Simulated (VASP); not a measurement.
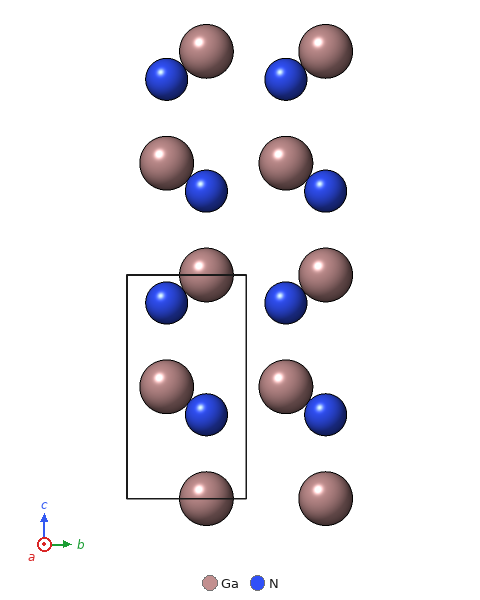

The picture looks along a close-packed row of the hexagonal mesh; c points upwards. Every atom sits on one of the three columns of the mesh; call them A, B, C in the order in which they first turn up. The sequence starts with the first layer at or above the cell's origin.

GaN: an entry of the Crystallography Open Database, as set up for an electronic-structure calculation.

**List the layers of one repeat.**

Ga(A) – N(A) – Ga(B) – N(B) (four layers in 5.17 Å).

**How are the N layers alone stacked?**

N layers alone: AB, the hexagonal close-packed type.

**Which positions between or in the N layers do the other atoms fill?**

Ga: two tetrahedral sites (per hexagonal cell).

**What short polytype symbol fits?**

Polytype symbol 2H, the symbol of a tetrahedral polytype (number of double layers in the repeat and lattice).

Cost: the PBE single point behind this (4 atoms in its input) took 48 s of wall time on one MPI rank of Intel Xeon Platinum 8488C (Sapphire Rapids). Command: `mpirun -np 1 vasp_std > vasp.out`. The host was shared, so the time is rough.
